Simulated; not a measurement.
# Run report: MgF₂, geometry relaxation

MgF₂ (6 atoms in the cell), computed with DFT PBE, scalar-relativistic, plane waves, PAW, no spin polarisation.

The structure derives from a Materials Project entry. Figures and captions count atoms from 1; the log counts them from 0 in places.

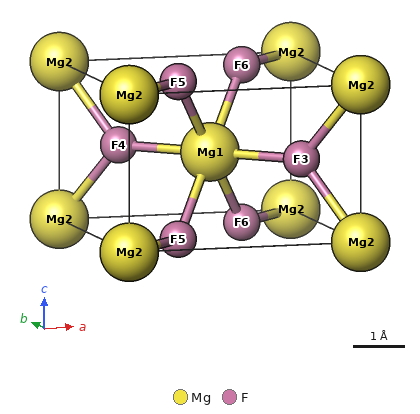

Fig. 1: The structure as given in the input (ball-and-stick view of the cell of the calculation, seen slightly off an axis; atoms are numbered from 1 in the order of the input).

Input:
```yaml
crystal:
  lattice:
    - [4.742431113, 0.0, 0.0]
    - [0.0, 4.7470059259, 0.0]
    - [0.0, 0.0, 3.1235270545]
  atoms:
    - { symbol: Mg, position: [0.5, 0.5, 0.5] }
    - { symbol: Mg, position: [0.0, 0.0, 0.0] }
    - { symbol: F, position: [0.8034413906, 0.1962855596, 0.5] }
    - { symbol: F, position: [0.1965586094, 0.8037144404, 0.5] }
    - { symbol: F, position: [0.3034413906, 0.3037144404, 0.0] }
    - { symbol: F, position: [0.6965586094, 0.6962855596, 0.0] }
basis:
  ecutwfc: 420
kpoints:
  mp_grid: { grid: [6, 6, 8] }
hamiltonian:
  xc: pbe
scf:
  occupations: { method: gaussian, width: 0.02 }
output:
  forces: true
  stress: true
  eigenvalues: true
relax:
  adjacent_minimum: "off"
  f_tol: 0.01
  max_steps: 30
  cell: { stress_tol: 0.1, fix: [volume] }
```

Machine: 2 threads of an Arm (aarch64) CPU, shared host.

Launch command:
```bash
dft run input.yaml --threads 2 --pin off --max-ram 5120MiB --backend cpu --events-out ev --progress --plain --runs-dir out
```

Log:
```
Engine: dft, aarch64-unknown-linux-gnu
Pseudopotentials: kind: paw
Pseudopotential: Mg, paw, valence charge 10, recommended cutoff 420 eV (normal), Mg.paw
Pseudopotential: F, paw, valence charge 7, recommended cutoff 420 eV (normal), F.paw
Functional definition: PBE
  parameter kappa = 0.804
  parameter beta = 0.06672455060314922
  exchange = pbe_x(kappa = kappa, mu = beta*pi^2/3)
  correlation = pbe_c(beta = beta)
Crystal: 6 atoms, lattice volume = 70.318 Å³
Basis set: ecut = 420 eV, 1395 PW (Γ), exchange–correlation on 64×64×48 points (8 copies of the dense FFT grid, shifted against one another)
Bands: 30, of which v1, the nominal top of the filled ones, is band 24 counted from 1 (23 counted from 0)
Symmetry: 8 space group operations
Space group: Pnnm (ITA 58), of the structure as read, at distance tolerance 4.1e-5 Å
k-points: 80 of 288
Non-local potential: Mg, projectors of the file, l = 0: 3, l = 1: 2, l = 2: 1
Non-local potential: F, projectors of the file, l = 0: 2, l = 1: 2, l = 2: 1
PAW form: soft (Blöchl's): semilocal exchange-correlation on the pseudo side does not see the compensation charge
PAW one-centre angular grid: Mg, 110 points (default); XC on 64 Gauss nodes
PAW one-centre angular grid: F, 110 points (default); XC on 64 Gauss nodes
Initial density: superposition of atomic densities (neutral atoms: chi_scale 0, normalization atom), corrected by the library's trained network
Initial wavefunctions: pseudopotential atomic-orbital guess
Functional: x = pbe(κ = 0.804, μ = 0.2195149727645171), c = pbe(β = 0.06672455060314922)
SCF iter   1: F=—  HF=-7091.093193 eV  |F-HF|=—  |Δ(HF+E_count)|=         —  Δρ=7.06e-4  dr2=2.25e-4  ethr=1.77e-3  ⟨swp⟩=6.1  Hψ=10925  notcnv=0
preconditioner: auto → Resta (q_TF=auto, 2.560 Å⁻¹)  ε∞=2.7  [insulator: Δε(μ)=6.631 eV  Ē_g=19.000 eV  σ=0.020 eV  W_gap=1.00  n_scr=18 (ndim 8)  ℏωp=25.0 eV  f_vac=0.112  D(μ)=0.00/eV (n_scr^D=0)  ε∞_Penn≈2.7]
SCF iter   2: F=—  HF=-7091.093362 eV  |F-HF|=—  |Δ(HF+E_count)|=   1.69e-4  Δρ=3.87e-4  dr2=8.88e-5  ethr=4.69e-7  ⟨swp⟩=2.6  Hψ=5107  notcnv=0  defer=32
SCF iter   3: F=—  HF=-7091.093517 eV  |F-HF|=—  |Δ(HF+E_count)|=   1.55e-4  Δρ=1.63e-4  dr2=2.16e-5  ethr=1.85e-7  ⟨swp⟩=2.0  Hψ=3850  notcnv=0  defer=32
SCF iter   4: F=—  HF=-7091.093525 eV  |F-HF|=—  |Δ(HF+E_count)|=   8.62e-6  Δρ=6.28e-5  dr2=1.23e-6  ethr=4.50e-8  ⟨swp⟩=2.0  Hψ=3209  notcnv=0  defer=32
SCF iter   5: F=—  HF=-7091.093526 eV  |F-HF|=—  |Δ(HF+E_count)|=   2.51e-7  Δρ=3.76e-5  dr2=4.61e-7  ethr=2.56e-9  ⟨swp⟩=2.0  Hψ=4169  notcnv=0  defer=32
SCF iter   6: F=-7091.093526 eV  HF=-7091.093526 eV  |F-HF|=9.15e-9  |Δ(HF+E_count)|=   5.60e-7  Δρ=4.64e-6  dr2=7.57e-9  ethr=2.08e-10  ⟨swp⟩=6.2  Hψ=10586  notcnv=0
SCF 1 converged in 6 iterations: F = -7091.093526 eV  dr2 = 7.57e-9
  greatest PAW one-centre occupation: 1.000 electrons in one spin orbital (limit 2), on the Mg atom at site 1 (counted from 0), in its partial waves of l = 0
relax step   1: F+E_penalty+E_count = -7091.09352614 eV  Δ(F+E_penalty+E_count) = +0.000e0 eV  max|allowed force component| = 3.089e-2 eV/Å  Δτ_max = 0.0000 Å  P = -2.609 GPa  Ω = 70.318 Å³  fix = [volume]  reactions: volume -2.609 GPa  (6 SCF iters, dr2 threshold 1.00e-7 eV, accepted)
Initial density: handed on by an earlier stage of this run
Initial wavefunctions: those handed on with the density
iter 1 solved again at ethr=7.16e-9 eV; its pass at ethr=3.10e-3 eV (dr2=3.44e-6 eV) is discarded
SCF iter   1: F=—  HF=-7091.093716 eV  |F-HF|=—  |Δ(HF+E_count)|=         —  Δρ=1.33e-4  dr2=3.60e-6  ethr=7.16e-9  ⟨swp⟩=2.6  Hψ=11347  notcnv=0
preconditioner: auto → Resta (q_TF=auto, 2.560 Å⁻¹)  ε∞=2.7  [insulator: Δε(μ)=6.639 eV  Ē_g=19.004 eV  σ=0.020 eV  W_gap=1.00  n_scr=18 (ndim 8)  ℏωp=25.0 eV  f_vac=0.114  D(μ)=0.00/eV (n_scr^D=0)  ε∞_Penn≈2.7]
SCF iter   2: F=—  HF=-7091.093731 eV  |F-HF|=—  |Δ(HF+E_count)|=   1.48e-5  Δρ=7.33e-5  dr2=1.32e-6  ethr=7.16e-9  ⟨swp⟩=2.1  Hψ=3618  notcnv=0
SCF iter   3: F=-7091.093731 eV  HF=-7091.093731 eV  |F-HF|=2.85e-9  |Δ(HF+E_count)|=   2.58e-7  Δρ=6.46e-6  dr2=8.08e-9  ethr=3.84e-10  ⟨swp⟩=3.1  Hψ=9493  notcnv=0
SCF 2 converged in 3 iterations: F = -7091.093731 eV  dr2 = 8.08e-9
relax step   2: F+E_penalty+E_count = -7091.09373103 eV  Δ(F+E_penalty+E_count) = -2.049e-4 eV  max|allowed force component| = 2.460e-2 eV/Å  Δτ_max = 0.0010 Å  P = -2.592 GPa  Ω = 70.318 Å³  energy of the carried Pulay correction = +5.462e-16 eV  fix = [volume]  reactions: volume -2.592 GPa  (3 SCF iters, dr2 threshold 1.85e-7 eV, accepted)
Basis set: ecut = 420 eV, 1379 PW (Γ), exchange–correlation on 64×64×48 points (8 copies of the dense FFT grid, shifted against one another)
iter 1 solved again at ethr=1.29e-7 eV; its pass at ethr=3.10e-3 eV (dr2=6.20e-5 eV) is discarded
SCF iter   1: F=—  HF=-7091.094058 eV  |F-HF|=—  |Δ(HF+E_count)|=         —  Δρ=5.18e-4  dr2=6.91e-5  ethr=1.29e-7  ⟨swp⟩=2.8  Hψ=11828  notcnv=0
preconditioner: auto → Resta (q_TF=auto, 2.560 Å⁻¹)  ε∞=2.7  [insulator: Δε(μ)=6.647 eV  Ē_g=19.013 eV  σ=0.020 eV  W_gap=1.00  n_scr=18 (ndim 8)  ℏωp=25.0 eV  f_vac=0.114  D(μ)=0.00/eV (n_scr^D=0)  ε∞_Penn≈2.7]
SCF iter   2: F=—  HF=-7091.094140 eV  |F-HF|=—  |Δ(HF+E_count)|=   8.23e-5  Δρ=2.87e-4  dr2=2.41e-5  ethr=1.29e-7  ⟨swp⟩=1.0  Hψ=2400  notcnv=0
SCF iter   3: F=—  HF=-7091.094143 eV  |F-HF|=—  |Δ(HF+E_count)|=   3.10e-6  Δρ=5.00e-5  dr2=9.12e-7  ethr=5.03e-8  ⟨swp⟩=2.9  Hψ=3874  notcnv=0
SCF iter   4: F=-7091.094143 eV  HF=-7091.094143 eV  |F-HF|=4.35e-8  |Δ(HF+E_count)|=   2.01e-7  Δρ=1.56e-5  dr2=4.30e-8  ethr=2.92e-10  ⟨swp⟩=6.1  Hψ=10013  notcnv=0
SCF 3 converged in 4 iterations: F = -7091.094143 eV  dr2 = 4.30e-8
relax step   3: F+E_penalty+E_count = -7091.09414277 eV  Δ(F+E_penalty+E_count) = -4.117e-4 eV  max|allowed force component| = 4.242e-4 eV/Å  Δτ_max = 0.0038 Å  P = -2.511 GPa  Ω = 70.318 Å³  energy of the carried Pulay correction = +1.821e-16 eV  fix = [volume]  reactions: volume -2.511 GPa  (4 SCF iters, dr2 threshold 1.40e-7 eV, accepted)
Initial wavefunctions: pseudopotential atomic-orbital guess (no wavefunctions were taken with the density)
iter 1 solved again at ethr=7.66e-8 eV; its pass at ethr=3.10e-3 eV (dr2=3.68e-5 eV) is discarded
SCF iter   1: F=—  HF=-7091.094016 eV  |F-HF|=—  |Δ(HF+E_count)|=         —  Δρ=2.80e-5  dr2=1.00e-7  ethr=7.66e-8  ⟨swp⟩=3.8  Hψ=17033  notcnv=0
preconditioner: auto → Resta (q_TF=auto, 2.560 Å⁻¹)  ε∞=2.7  [insulator: Δε(μ)=6.647 eV  Ē_g=19.012 eV  σ=0.020 eV  W_gap=1.00  n_scr=18 (ndim 8)  ℏωp=25.0 eV  f_vac=0.114  D(μ)=0.00/eV (n_scr^D=0)  ε∞_Penn≈2.7]
SCF iter   2: F=—  HF=-7091.094097 eV  |F-HF|=—  |Δ(HF+E_count)|=   8.05e-5  Δρ=1.42e-5  dr2=3.16e-8  ethr=2.09e-10  ⟨swp⟩=2.8  Hψ=4472  notcnv=0
SCF iter   3: F=—  HF=-7091.094097 eV  |F-HF|=—  |Δ(HF+E_count)|=   5.64e-8  Δρ=5.33e-6  dr2=7.24e-9  ethr=6.58e-11  ⟨swp⟩=2.0  Hψ=3496  notcnv=0
SCF iter   4: F=—  HF=-7091.094097 eV  |F-HF|=—  |Δ(HF+E_count)|=   9.10e-9  Δρ=9.24e-7  dr2=4.10e-10  ethr=1.51e-11  ⟨swp⟩=2.0  Hψ=3674  notcnv=0
SCF iter   5: F=-7091.094097 eV  HF=-7091.094097 eV  |F-HF|=4.82e-11  |Δ(HF+E_count)|=  2.86e-10  Δρ=3.57e-7  dr2=5.89e-11  ethr=1.00e-12  ⟨swp⟩=4.0  Hψ=8114  notcnv=0
SCF 4 converged in 5 iterations: F = -7091.094097 eV  dr2 = 5.89e-11
relax step   4: F+E_penalty+E_count = -7091.09409674 eV  Δ(F+E_penalty+E_count) = +4.604e-5 eV  max|allowed force component| = 4.719e-4 eV/Å  Δτ_max = 0.0000 Å  P = -2.510 GPa  Ω = 70.318 Å³  fix = [volume]  reactions: volume -2.510 GPa  stress off target by 3.49e-2 GPa on what of the cell is left free  SCF on the basis re-selected at this cell (its energy is not comparable with the rows above)  (5 SCF iters)
```

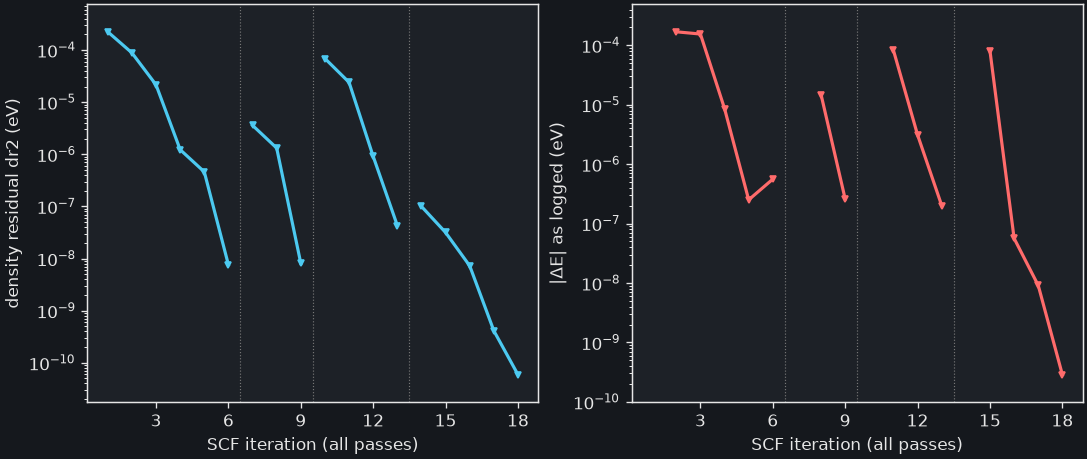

Fig. 2: Convergence of the self-consistent field: density residual dr2 and size of the energy change against the SCF iteration. The dotted lines part the SCF passes of the relaxation: geometry steps, rejected trials and re-solves on a re-selected basis. The passes take 6, 3, 4 and 5 iterations.

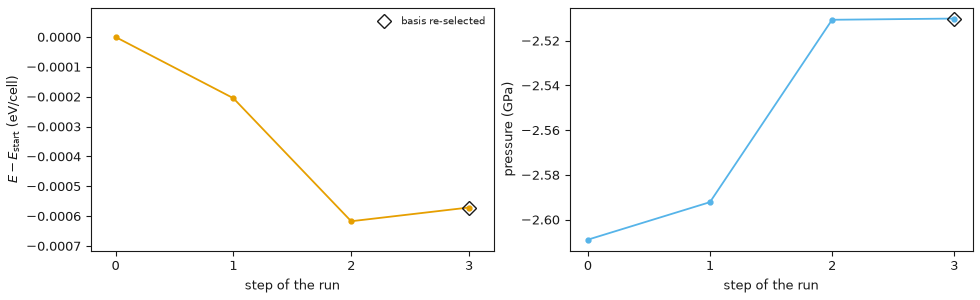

Fig. 3: Progress of the relaxation, step by step (the first geometry is step 0 here and step 1 in the log). The largest moves relative to the cell, 0.005 Å, are those of F3, F4, F5 and F6. Mg stays in place. Among the contacts that change: Mg1–F3 2.037 → 2.044 Å. The space group stays P4_2/mnm (No. 136). Over 2 geometry steps the energy falls by 0.6 meV per cell of the calculation. The largest force component goes from 0.031 to 0.00047 eV/Å. The pressure goes from −2.61 to −2.51 GPa. A last SCF at the same geometry on a re-selected plane-wave basis shifts the energy by +0.0 meV per cell of the calculation. (Atoms are counted from 1 in the order of the input.)

```
basis re-selected at this cell: Δ(F+E_penalty+E_count) = +4.604e-5 eV, ΔP = +0.001 GPa vs the last step (what re-selecting the basis moved, of the pressure what is left beyond the Pulay correction that the steps carried, after the strain that the cell walked since its last selection, with what the two solves' SCF thresholds leave and, on support functions, any second-order correction that the steps lacked; it is no measure of the basis error at this ecutwfc). This SCF's stress stands 3.49e-2 GPa from its target on what of the cell is left free (relax.cell.stress_tol is 1.00e-1 GPa) and its largest allowed force component is 4.72e-4 eV/Å (relax.f_tol is 1.00e-2 eV/Å): within both
SCF converged after 5 iterations
Free energy (F): -7091.094097 eV
Harris-Foulkes:  -7091.094097 eV  (|F-HF|=4.82e-11)
Internal energy: -7091.094097 eV  (E = F + TS)
E sigma→0 (E₀):  -7091.094097 eV
Fermi energy:    5.063419 eV
--- Per-component energies (eV) ---
  E_band       = -852.649943
  E_kinetic    = 983.676443
  E_local      = -5443.767603  (includes V_loc(G=0)·N_el)
  E_nonlocal   = 483.423788
  E_hartree    = 1966.415265
  E_xc         = -379.800454
  E_vxc        = -487.217990  (∫ρ·V_xc dr)
  E_paw        = -1387.975958  (= ΣΔE_a)
  E_vpaw       = -321.603534  (= ΣTr[D̂ρ^β])
  E_aug_tail   = 0.008452  (compensation charges beyond the density's cutoff)
  E_ewald      = -3313.074031
  E_smearing   = -0.000000  (= −TS)
  E_closure    = 0.000000  (closes the sum)
  Σ components = -7091.094097   (vs F -7091.094097, Δ=0.00e0)
--- Forces (eV/Å), atoms counted from 1 ---
  atom   1  Mg     0.00000000     0.00000000     0.00000000
  atom   2  Mg    -0.00000000    -0.00000000    -0.00000000
  atom   3  F      0.00047190    -0.00028111    -0.00000000
  atom   4  F     -0.00047190     0.00028111     0.00000000
  atom   5  F      0.00047190     0.00028111     0.00000000
  atom   6  F     -0.00047190    -0.00028111    -0.00000000
  max |Σ_I F_I| component: 3.25e-19 eV/Å
--- Stress (GPa, compression-positive) ---
       -2.498098      -0.000000       0.000000
       -0.000000      -2.487192       0.000000
        0.000000       0.000000      -2.544925
  P = ⅓ Tr σ = -2.5101 GPa (-25.101 kbar)
--- Band table (eV; the first three rows and the last of 80) ---
  k-point 0: bands = ["-69.4110", "-69.4104", "-36.1844", "-36.1844", "-36.1631", "-36.1631", "-36.1565", "-36.1541", "-18.7369", "-18.0434", "-18.0430", "-17.9966", "-2.0458", "-0.4607", "-0.1790", "-0.1783", "-0.0035", "-0.0030", "0.6115", "0.6120", "1.0300", "1.4330", "1.4337", "1.7400", "8.3869", "13.5509", "13.5510", "14.9871", "15.6598", "16.7978"]
  k-point 1: bands = ["-69.4107", "-69.4102", "-36.1831", "-36.1831", "-36.1629", "-36.1629", "-36.1613", "-36.1591", "-18.6882", "-18.0354", "-18.0351", "-18.0015", "-1.9551", "-0.3659", "-0.1402", "-0.1327", "-0.1321", "-0.0537", "0.4837", "0.4842", "0.7594", "1.3880", "1.3886", "1.6750", "8.8352", "13.8862", "13.8862", "15.1647", "15.6996", "16.7161"]
  k-point 2: bands = ["-69.4101", "-69.4097", "-36.1800", "-36.1800", "-36.1728", "-36.1712", "-36.1627", "-36.1627", "-18.5570", "-18.0265", "-18.0161", "-18.0158", "-1.7077", "-0.4308", "-0.2393", "-0.0976", "-0.0577", "-0.0573", "0.1922", "0.2481", "0.2487", "1.2595", "1.2600", "1.4790", "9.9667", "14.7373", "14.7374", "15.2608", "15.8434", "16.5148"]
  k-point 79: bands = ["-69.4091", "-69.4091", "-36.1886", "-36.1886", "-36.1754", "-36.1754", "-36.1627", "-36.1627", "-18.1769", "-18.1769", "-18.0216", "-18.0216", "-1.7315", "-1.7315", "-0.9922", "-0.9922", "0.3515", "0.3515", "0.4395", "0.4395", "1.2000", "1.2000", "1.2835", "1.2835", "14.2958", "14.2958", "14.6676", "14.6676", "15.8085", "15.8085"]
--- Relaxed structure (3 steps of the walk, 3 accepted, 1 SCFs on fresh bases) ---
  F+E_penalty+E_count = -7091.09409674 eV   max|allowed force component| = 4.719e-4 eV/Å   (the final SCF, on the basis selected at the relaxed cell)
  cell:  # Å, volume = 70.3179 Å³
    - [4.750337810704049, -1.8117744776479775e-33, -7.191776552495789e-33]
    - [-1.8135222161084297e-33, 4.749427293595223, -7.198714140277736e-33]
    - [-4.7367495903233236e-33, -4.7367495903233236e-33, 3.116738305585907]
  atoms:
    - { symbol: Mg, position: [0.5, 0.5, 0.5000000000000001] }
    - { symbol: Mg, position: [3.42926068924906e-20, -5.071433379404547e-36, -9.273015376718553e-69] }
    - { symbol: F, position: [0.8042769123376529, 0.19569921777910568, 0.5000000000000001] }
    - { symbol: F, position: [0.195723087662347, 0.8043007822208943, 0.5000000000000001] }
    - { symbol: F, position: [0.304276912337653, 0.30430078222089435, -1.7105694144590052e-49] }
    - { symbol: F, position: [0.6957230876623471, 0.6956992177791057, -6.842277657836021e-49] }
```

Trajectory as extended XYZ (Å, eV, eV/Å), 4 frames, from step=1 to step=4:
```
6
Lattice="4.7424 0.0000 0.0000 0.0000 4.7470 0.0000 0.0000 0.0000 3.1235" Properties=species:S:1:pos:R:3:forces:R:3 step=1 energy=-7091.09353 pressure_GPa=-2.61
Mg    2.3712    2.3735    1.5618    0.0000   0.0000   0.0000
Mg    0.0000    0.0000    0.0000    0.0000   0.0000   0.0000
F     3.8103    0.9318    1.5618    0.0309  -0.0305   0.0000
F     0.9322    3.8152    1.5618   -0.0309   0.0305   0.0000
F     1.4390    1.4417    0.0000    0.0309   0.0305   0.0000
F     3.3034    3.3053    0.0000   -0.0309  -0.0305   0.0000
6
Lattice="4.7441 0.0000 0.0000 0.0000 4.7466 0.0000 0.0000 0.0000 3.1227" Properties=species:S:1:pos:R:3:forces:R:3 step=2 energy=-7091.09373 pressure_GPa=-2.59
Mg    2.3721    2.3733    1.5613    0.0000   0.0000   0.0000
Mg    0.0000    0.0000    0.0000    0.0000   0.0000   0.0000
F     3.8125    0.9311    1.5613    0.0246  -0.0241   0.0000
F     0.9317    3.8155    1.5613   -0.0246   0.0241   0.0000
F     1.4404    1.4422    0.0000    0.0246   0.0241   0.0000
F     3.3037    3.3044    0.0000   -0.0246  -0.0241   0.0000
6
Lattice="4.7503 0.0000 0.0000 0.0000 4.7494 0.0000 0.0000 0.0000 3.1167" Properties=species:S:1:pos:R:3:forces:R:3 step=3 energy=-7091.09414 pressure_GPa=-2.51
Mg    2.3752    2.3747    1.5584    0.0000   0.0000   0.0000
Mg    0.0000    0.0000    0.0000    0.0000   0.0000   0.0000
F     3.8206    0.9295    1.5584    0.0004  -0.0002   0.0000
F     0.9298    3.8200    1.5584   -0.0004   0.0002   0.0000
F     1.4454    1.4453    0.0000    0.0004   0.0002   0.0000
F     3.3049    3.3042    0.0000   -0.0004  -0.0002   0.0000
6
Lattice="4.7503 0.0000 0.0000 0.0000 4.7494 0.0000 0.0000 0.0000 3.1167" Properties=species:S:1:pos:R:3:forces:R:3 step=4 energy=-7091.09410 pressure_GPa=-2.51
Mg    2.3752    2.3747    1.5584    0.0000   0.0000   0.0000
Mg    0.0000    0.0000    0.0000    0.0000   0.0000   0.0000
F     3.8206    0.9295    1.5584    0.0005  -0.0003   0.0000
F     0.9298    3.8200    1.5584   -0.0005   0.0003   0.0000
F     1.4454    1.4453    0.0000    0.0005   0.0003   0.0000
F     3.3049    3.3042    0.0000   -0.0005  -0.0003   0.0000
```

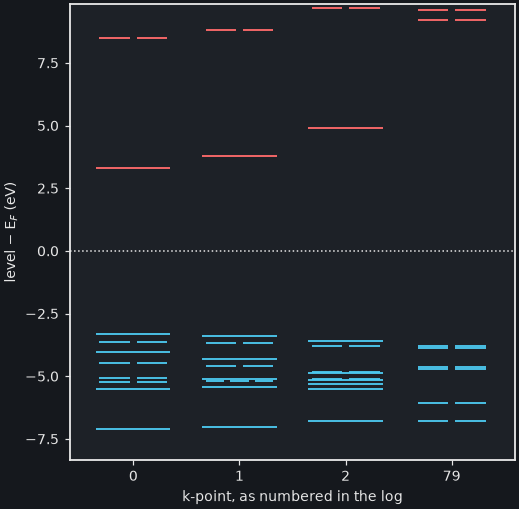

Fig. 4: Kohn–Sham levels near the Fermi level (dotted) at the few k-points that the log prints; levels within 0.02 eV of each other stand side by side. Among these points the highest filled and lowest empty levels are 6.65 eV apart, which is the gap on the mesh.

Key numbers:

```json
{"quantity": "outcome", "value": "converged"}
{"quantity": "space group (tolerance 0.01 Å)", "value": "P4₂/mnm (136)"}
{"quantity": "electrons treated", "value": "48"}
{"quantity": "free energy", "value": "−7091.0941 eV"}
{"quantity": "Fermi energy", "value": "5.063 eV"}
{"quantity": "gap on the k-point mesh", "value": "6.65 eV"}
{"quantity": "pressure", "value": "−2.51 GPa"}
{"quantity": "final volume", "value": "70.32 Å³"}
{"quantity": "largest force (length of the vector) at the end", "value": "0.001 eV/Å"}
{"quantity": "final cell", "value": "a = 4.750 Å, b = 4.749 Å, c = 3.117 Å, α = 90.00°, β = 90.00°, γ = 90.00°"}
{"quantity": "wall time", "value": "13 s (CPU time 26 s)"}
{"quantity": "peak memory", "value": "0.41 GiB"}
```
